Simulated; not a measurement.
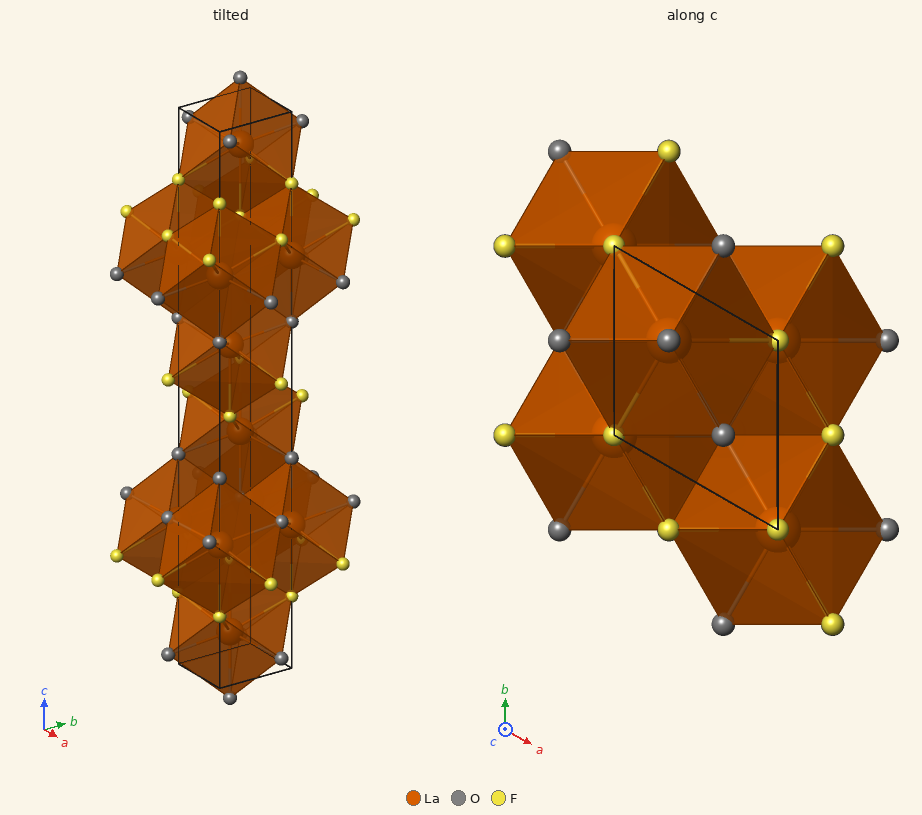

A polyhedral picture of a crystal structure, seen slightly off an axis and along the c axis. The conventional unit cell is outlined; an atom on or near a face, edge or corner is repeated at each equivalent position. Some atoms of the next cells are drawn as well.

LaOF, space group R-3m (No. 166), a = 4.050 Å, b = 4.050 Å, c = 20.215 Å, α = 90.00°, β = 90.00°, γ = 120.00°. Source of the structure: a structure as deposited in the Crystallography Open Database. Earlier steps of the study, as a rule a relaxation of our own, may have changed the cell and positions, so they can lie some per cent off the listed ones. It was run through an electronic-structure code as a DFT input.

This one geometry was computed with an electronic-structure code (DFT, plane waves, PAW) at three levels of theory: r2SCAN, PBE and HSE06. It was relaxed beforehand with r2SCAN.

Which level gives the highest pressure at this volume, and what does that say about its equilibrium volume?

Highest: PBE (1.6 GPa), which points to the largest equilibrium volume. Lowest, with the smallest volume: HSE06 (-0.6 GPa). Levels within 0.5 GPa of each other can't be told apart.

How does the band gap change with the level of theory?

PBE: a gap of 4.25 eV, direct; r2SCAN: a gap of 4.67 eV, direct; HSE06: a gap of 5.85 eV, direct.

Collect the results in a table.

| level | cutoff (eV) | k-mesh of the run's cell | gap (eV) | pressure (GPa) |
| --- | --- | --- | --- | --- |
| r2SCAN | 500 | 8×8×8 | 4.67 | 0.0 |
| PBE | 420 | 8×8×8 | 4.25 | 1.6 |
| HSE06 | 420 | 4×4×4 | 5.85 | -0.6 |

Gaps are taken on the k-mesh or band path of each run.

Wall time of the runs with 6 atoms in the input: PBE single point, 4 s; r2SCAN single point, 11 s; HSE06 single point, 1.7 min. They ran on 4 threads of Arm Neoverse V1. Launch command: `dft run input.yaml --threads 4 --pin off --max-ram 4608MiB --backend cpu --events-out ev --progress --plain --runs-dir out`. This isn't a like-for-like benchmark. The hosts were shared, and the program was a development build.
